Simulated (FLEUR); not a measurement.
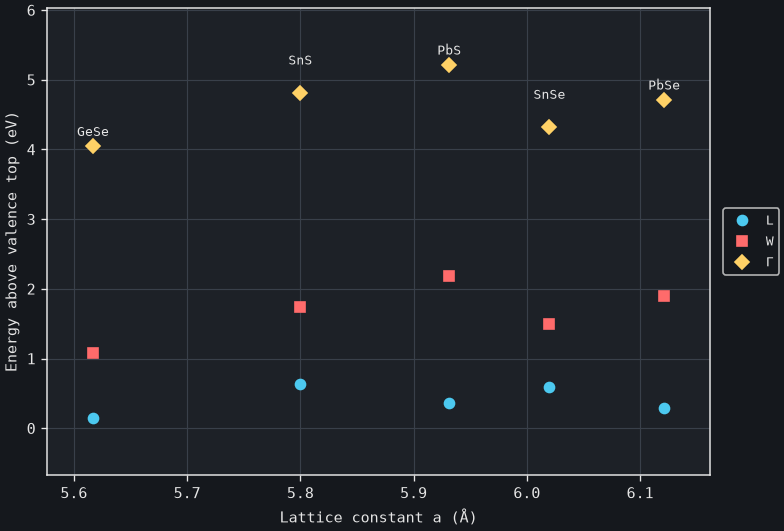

Lowest conduction level at each named k point, counted from the valence-band top at L, for five rocksalt crystals against the lattice constant, each in its database cell. All by FLEUR with PBE, without spin-orbit coupling, no moments; potentials: all-electron.

Does the value at Γ follow the lattice constant?

Answer. No: there is no clear trend (correlation 0.41). More than one element changes from compound to compound, so size isn't the only cause. The lowest value is 4.05 eV (GeSe) and the highest 5.22 eV (PbS).

With the valence top at L, which of these have their lowest conduction level there too?

Answer. GeSe, SnS, PbS, SnSe and PbSe (direct among these points).

| compound | a (Å) | k mesh | L (eV) | W (eV) | Γ (eV) |
| --- | --- | --- | --- | --- | --- |
| GeSe | 5.617 | 8×8×8 | 0.14 | 1.09 | 4.05 |
| SnS | 5.800 | 8×8×8 | 0.63 | 1.74 | 4.81 |
| PbS | 5.931 | 8×8×8 | 0.36 | 2.19 | 5.22 |
| SnSe | 6.020 | 8×8×8 | 0.58 | 1.50 | 4.32 |
| PbSe | 6.121 | 8×8×8 | 0.29 | 1.89 | 4.72 |

Spin-orbit coupling is left out, which matters for Pb, Sn, Se and Ge. LDA, GGA and most meta-GGA functionals understate gaps. The usual form of GeSe is layered orthorhombic. The usual form of SnS is layered orthorhombic. The usual form of SnSe is layered orthorhombic. The cells aren't all at rest for this functional, so they lie at different pressures.

Run times: 5 timed runs behind this (PBE single point; inputs of 2 atoms) needed 39 to 77 s of wall time each (median 69 s), on one thread of Arm Neoverse V1 or Arm Neoverse V2. Launch command: `inpgen -f crystal.txt -profile fastHighL; fleur_MPI`. The hosts were shared with other jobs, which can slow a run.
